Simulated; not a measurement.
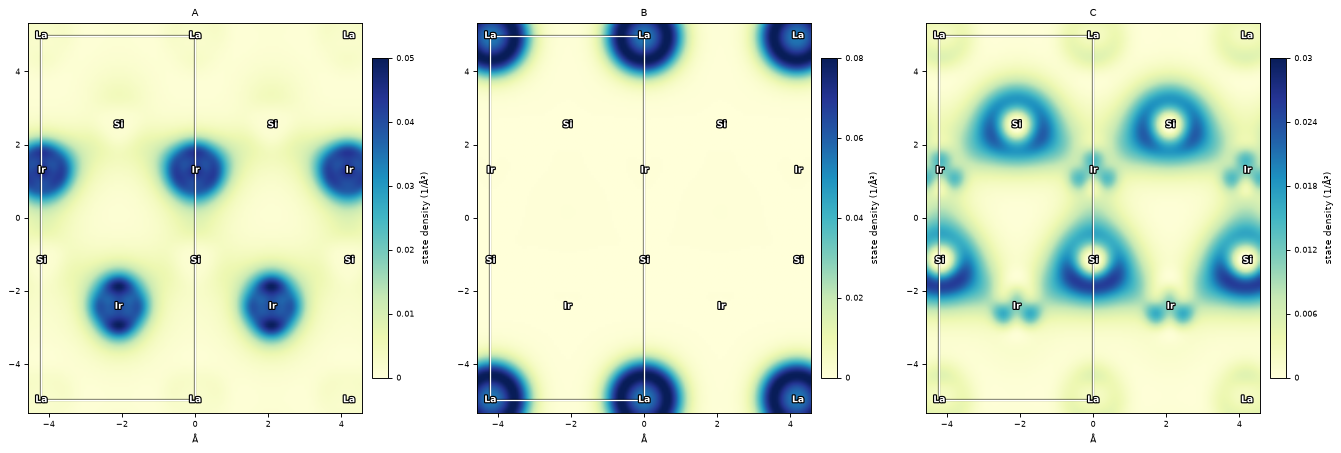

LaSi$_{2}$Ir$_{2}$: densities of the states in three energy windows, on the (010) plane of the conventional cell.

Space group P4/nmm. Spin-orbit coupling, left out here, splits and shifts the levels of such heavy elements, by tenths of an eV up to several eV. The cell comes from a database of computed structures, not from a measurement.

These are results of an electronic-structure code, DFT PBE, scalar-relativistic, plane waves, PAW, not measurements.

Core electrons are frozen (PAW), so the fields are smoothed inside the atomic spheres.

```cif
data_structure
_symmetry_space_group_name_H-M 'P 1'
_symmetry_Int_Tables_number 1
_cell_length_a 4.2075
_cell_length_b 4.2075
_cell_length_c 9.9570
_cell_angle_alpha 90.000
_cell_angle_beta 90.000
_cell_angle_gamma 90.000
_cell_volume 176.27
loop_
_atom_site_label
_atom_site_type_symbol
_atom_site_fract_x
_atom_site_fract_y
_atom_site_fract_z
_atom_site_occupancy
La1 La 0.00000 0.50000 0.25644 1
La2 La 0.50000 0.00000 0.74356 1
Si1 Si 0.50000 0.00000 0.12749 1
Si2 Si 0.00000 0.50000 0.87251 1
Si3 Si 0.50000 0.50000 0.50000 1
Si4 Si 0.00000 0.00000 0.50000 1
Ir1 Ir 0.50000 0.00000 0.37373 1
Ir2 Ir 0.00000 0.50000 0.62627 1
Ir3 Ir 0.50000 0.50000 0.00000 1
Ir4 Ir 0.00000 0.00000 0.00000 1
```

> Match the panels to the energy ranges (zero at the Fermi level): −16.1 to −15.6 eV, −11.1 to −6.9 eV and −4.4 to −2.2 eV.

Panel A: −4.4 to −2.2 eV, the middle third of the occupied valence band, mainly Ir 5d (75 %) and Si 3p (15 %).
Panel B: −16.1 to −15.6 eV, a separate group of bands (semicore or deep states), mainly La 5p (95 %).
Panel C: −11.1 to −6.9 eV, a separate group of bands, mainly Si 3s (50 %), Ir 5d (15 %) and Ir 6s (10 %).
The characters are Löwdin shares on a minimal set of atomic orbitals.

Of two timed runs behind this (inputs of 10 atoms), the shorter took 44 s of wall time and the longer 2.1 min, on 2 threads of Arm Neoverse N1. Launch command: `dft run input.yaml --threads 2 --pin off --max-ram 4096MiB --backend cpu --events-out ev --progress --plain --runs-dir out`. The hosts were shared, and the program was a development build.
